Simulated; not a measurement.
The coordinates of a crystal:

```
CELL_PARAMETERS angstrom
4.03639 0.00000 0.00000
-2.01820 3.49562 0.00000
0.00000 0.00000 28.66392
ATOMIC_POSITIONS crystal
Se 0.00000 0.00000 0.26129
In 0.66667 0.33333 0.30626
In 0.66667 0.33333 0.40375
Se 0.00000 0.00000 0.44859
Se 0.66667 0.33333 0.55147
In 0.33333 0.66667 0.59625
In 0.33333 0.66667 0.69373
Se 0.66667 0.33333 0.73871
```

Characterise the structure given above.

Formula: InSe. The cell comprises 4 formula units: 4 In, 4 Se. Se is coordinated by three In in a trigonal pyramidal arrangement at 2.66 Å. Each In atom has three Se and one In in a distorted tetrahedral arrangement (2.66 Å to Se, 2.79 Å to In) around it. The bonds build InSe layers parallel to (001).

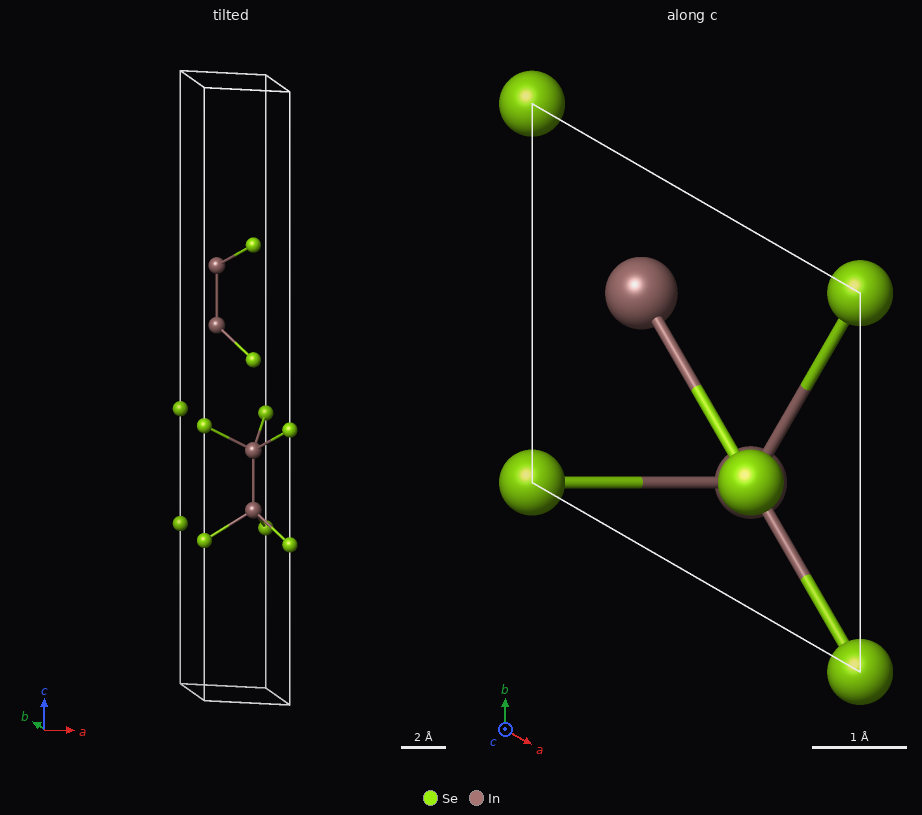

Ball-and-stick representation of a periodic structure, projected slightly off an axis and along the c axis. The edges of the simulation cell are marked. Colours: indium brown, selenium green.

Provenance: an entry, possibly a prediction, of the Crystallography Open Database, from which, or from its relaxed cell, a slab was cut. The atoms were relaxed in a fixed cell with DFT PBE+D3(BJ), scalar-relativistic, plane waves, PAW.

The PBE+D3(BJ) relaxation behind this (8 atoms in its input) needed 90 s on one thread (processor not recorded). The program was a development build.
